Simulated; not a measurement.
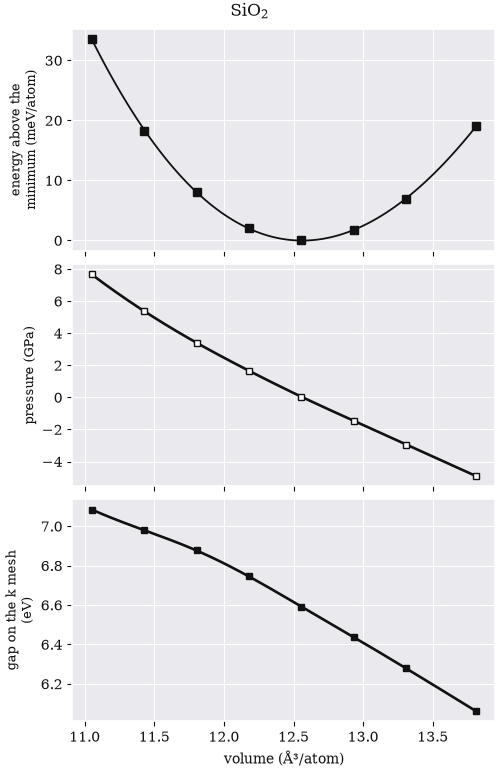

The figure shows the energy above the minimum, pressure and gap on the k mesh against volume for SiO₂, space group Ia-3 (No. 206).

Cell as given: a = 7.315 Å, b = 7.315 Å, c = 7.315 Å, α = 109.47°, β = 109.47°, γ = 109.47°; 24 atoms.

Computed with an electronic-structure code: third-order Birch-Murnaghan fit to density functional energies at scaled volumes of the given relaxed cell, shape and atoms relaxed at each volume (as far as symmetry leaves them free); energies count from the fitted minimum; plane waves with PAW datasets, Γ-centred k mesh. Level: r2SCAN, no spin polarisation.

```json
{"setting": "wave cutoff", "value": "500 eV"}
{"setting": "k mesh", "value": "4×4×4"}
{"setting": "occupations", "value": "Gaussian"}
{"setting": "smearing width", "value": "0.02 eV"}
```

Question: How stiff is the solid, and where is its volume at rest?

Answer: A third-order Birch–Murnaghan fit gives V0 = 12.56 Å³/atom, B0 = 53.5 GPa.

Question: Read off the course of the pressure.

Answer: It falls from 7.67 GPa at volume 11.050 Å³/atom to −4.91 GPa at 13.812 Å³/atom, and changes sign near 12.57 Å³/atom.

Limits of the calculation: pressure derivative unusual.

The computed values:

```json
{"volume (Å³/atom)": "11.050", "energy above the minimum (meV/atom)": "33.6", "pressure (GPa)": "7.67", "gap on the k mesh (eV)": "7.085"}
{"volume (Å³/atom)": "11.427", "energy above the minimum (meV/atom)": "18.3", "pressure (GPa)": "5.38", "gap on the k mesh (eV)": "6.980"}
{"volume (Å³/atom)": "11.803", "energy above the minimum (meV/atom)": "8.0", "pressure (GPa)": "3.41", "gap on the k mesh (eV)": "6.877"}
{"volume (Å³/atom)": "12.180", "energy above the minimum (meV/atom)": "2.1", "pressure (GPa)": "1.66", "gap on the k mesh (eV)": "6.745"}
{"volume (Å³/atom)": "12.557", "energy above the minimum (meV/atom)": "0.1", "pressure (GPa)": "0.04", "gap on the k mesh (eV)": "6.592"}
{"volume (Å³/atom)": "12.933", "energy above the minimum (meV/atom)": "1.8", "pressure (GPa)": "-1.46", "gap on the k mesh (eV)": "6.437"}
{"volume (Å³/atom)": "13.310", "energy above the minimum (meV/atom)": "6.9", "pressure (GPa)": "-2.94", "gap on the k mesh (eV)": "6.278"}
{"volume (Å³/atom)": "13.812", "energy above the minimum (meV/atom)": "19.1", "pressure (GPa)": "-4.91", "gap on the k mesh (eV)": "6.061"}
```

Wall times with 24 atoms in the input, where recorded: r2SCAN cell relaxation, 19 s; r2SCAN relaxation (7 runs), 36 to 48 s each. They ran on 4 threads of Intel Xeon Platinum 8488C (Sapphire Rapids). Launch command: `dft run input.yaml --threads 4 --pin off --max-ram 10240MiB --backend cpu --events-out ev --progress --plain --runs-dir out`. Each time covers all that its run computed. The hosts were shared, and the program was a development build.
